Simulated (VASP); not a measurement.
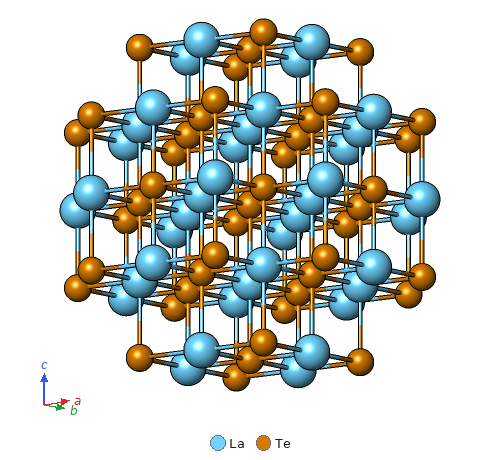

LaTe (space group Fm-3m, No. 225). Coordinates: coordinates from a relaxation with VASP Kohn-Sham DFT of a periodic cell, PBE, VASP PAW PBE potentials, gw in VASP.

Bonds are taken as La–Te below 3.6 Å; no other contact counts. Simplification: prune 0- and 1-connected atoms, fold 2-connected ones into links.

Q: What kind of net remains, and which atoms are its nodes?

A: A uninodal 6-connected, three-periodic net: La and Te are 6-connected nodes.

Q: Does the net have a name?

A: It is the pcu net, known from NaCl, ReO3 and the B-X framework of perovskite.

Q: Is the net interpenetrated?

A: It is a single net, without interpenetration.

Q: How many nodes does the smallest cycle have?

A: Four.

Q: Give the first six terms of the coordination sequence (nodes one, two, three … edges away).

A: La and Te: 6, 18, 38, 66, 102, 146.

The simplified net, drawn on the atoms' positions. Nodes are coloured by element. Short stubs are edges that leave the cut-out.

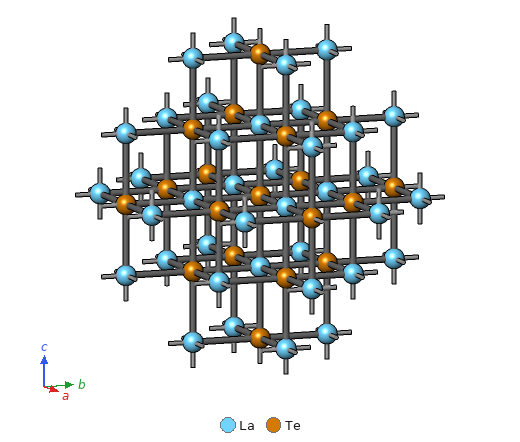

Timing: the PBE cell relaxation behind this (2 atoms in its input) took 6.3 min on one MPI rank of AMD EPYC 7R43 (Zen 3). Launch command: `mpirun -np 1 vasp_std > vasp.out`. The host was shared, so the time is rough.
